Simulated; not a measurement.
The calculation's input:

```
crystal:
  lattice:
    - [3.8677060743, 0.0, 0.0]
    - [-1.9338530371, 3.3495317147, 0.0]
    - [0.0, 0.0, 28.6679340259]
  atoms:
    - { symbol: Si, position: [0.3333313792, 0.6666686208, 0.2320528597] }
    - { symbol: Si, position: [-1.9542e-06, 1.9542e-06, 0.2558617105] }
    - { symbol: Si, position: [-1.9542e-06, 1.9542e-06, 0.340743842] }
    - { symbol: Si, position: [0.6666647125, 0.3333352875, 0.3674277917] }
    - { symbol: Si, position: [0.6666647125, 0.3333352875, 0.452319648] }
    - { symbol: Si, position: [0.3333313792, 0.6666686208, 0.4762799336] }
basis:
  ecutwfc: 420
kpoints:
  mp_grid: { grid: [9, 9, 1] }
hamiltonian:
  xc: pbe
scf:
  occupations: { method: gaussian, width: 0.05 }
output:
  forces: true
  stress: true
  eigenvalues: true
  write_density: true
  write_potential: true
  elf: true
  volumetric_format: npy
efield:
  axis: 3
  dipole_correction: true
  ramp_width: 0.04
```

Run with:

```sh
dft run input.yaml --threads 4 --pin off --max-ram 10240MiB --backend cpu --events-out ev --progress --plain --runs-dir out
```

Level of theory: DFT PBE, scalar-relativistic, plane waves, PAW.

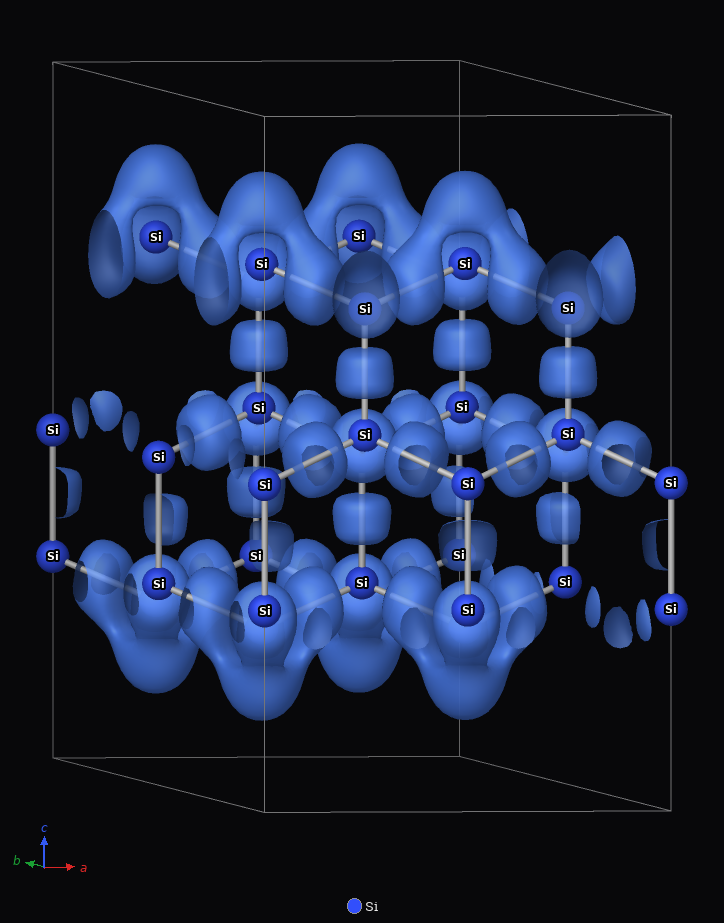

Si (slab). Isosurface of the electron localisation function at 0.8 (blue), seen at an oblique angle. Core shells and regions of very low density are left out. Sticks mark near contacts.

Identify the bonds, lone pairs and shells in this picture.

Answer. At this value the surface marks out five regions between bonded Si–Si atoms and two regions on Si in which the atom's valence shell and bonds are merged, counted in one cell of 6 atoms. Counts are for one cell; the picture repeats the cell along the surface.

Values along some short contacts:
Si–Si (2.33 Å): the ELF peaks at about 0.95 between the atoms. Si–Si (2.43 Å): the ELF peaks at about 0.90 between the atoms.

Cost: the PBE single point behind this (6 atoms in its input) took 3.3 s of wall time on 4 threads of Arm Neoverse V1, with a peak memory of 0.56 GiB. The host was shared, and the program was a development build.
